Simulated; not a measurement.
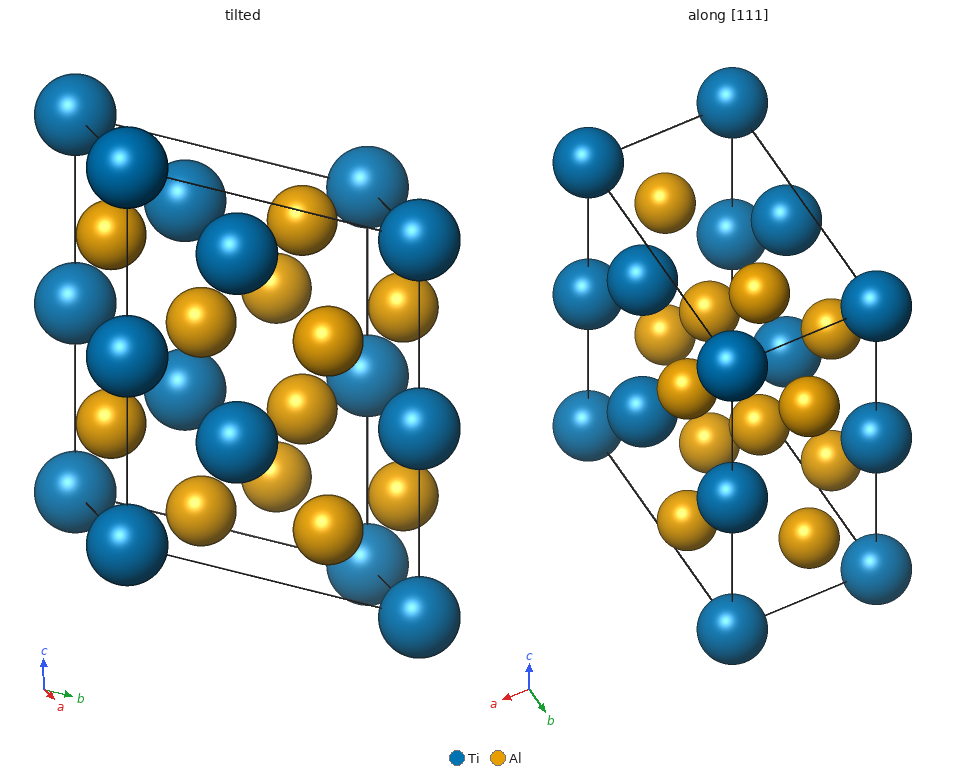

The image is a spheres-only drawing of a crystal, viewed slightly off an axis and along [111]. The unit cell is outlined; an atom on or near a face, edge or corner is repeated at each equivalent position.

Caption:

- Chemical formula TiAl₂.
- Within 0.01 Å the space group is Cmmm (No. 65), base-centred orthorhombic.
- The cell comprises 4 formula units: 4 Ti, 8 Al.

It goes back to a structure as deposited in the Crystallography Open Database. The geometry is the end of a relaxation with DFT PBE, scalar-relativistic, plane waves, PAW.

Time and hardware: the PBE cell relaxation behind this took 4.3 min (wall time) on one thread of Arm Neoverse V1. Shared host; development build.
